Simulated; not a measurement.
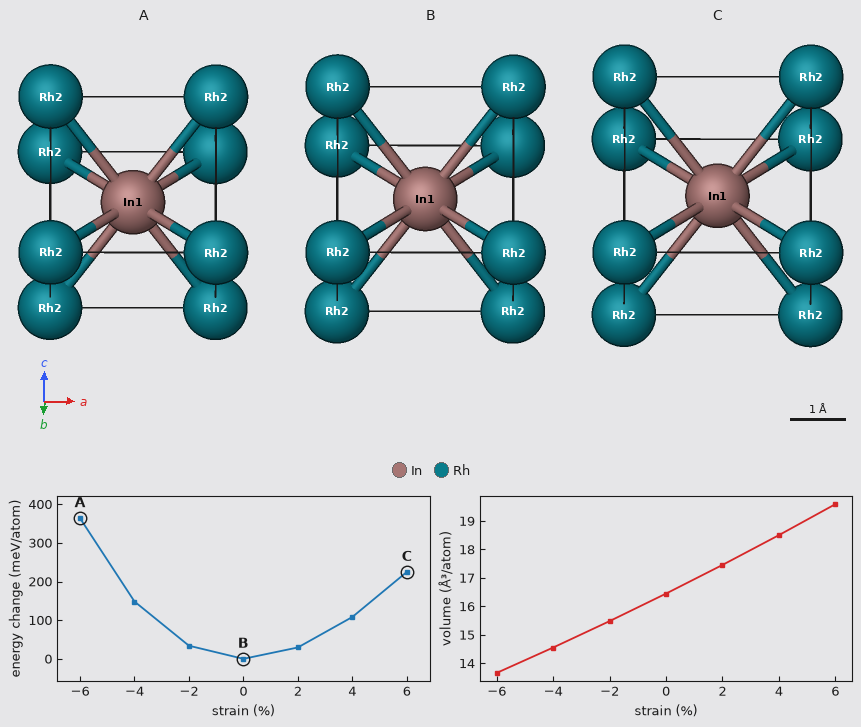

Members of a series of calculations on a crystal of InRh (set up in Pm-3m), marked on the first curve. A ball-and-stick model of the cell of the calculation, seen from a free direction.

The calculation used DFT r2SCAN, scalar-relativistic, plane waves, PAW. Set-up: plane-wave cutoff 500 eV; k-point mesh 14 × 14 × 14; occupations gaussian; smearing width 0.1 eV; no spin polarisation.

**Which kind of strain is it, and how does the structure respond?**

Equal strain along all axes, cell held, atoms relaxed. A (strain −6.0 %): energy change 364 meV/atom, volume 13.66 Å³ per atom. B (strain 0.0 %): energy change 0.0 meV/atom, volume 16.45 Å³ per atom. C (strain 6.0 %): energy change 225 meV/atom, volume 19.59 Å³ per atom. The rest compares A with C. The volume changes by +43.4 %, with a = b = c 3.012 → 3.397 Å (+12.8 %). Near-neighbour distances before and after: In–Rh 2.608 → 2.941 Å.

Cost: 7 of the runs behind this (r2SCAN single point; inputs of 2 atoms) took 4.4 to 7.3 s of wall time each (median 4.5 s), on one thread (processor not recorded). The program was a development build.
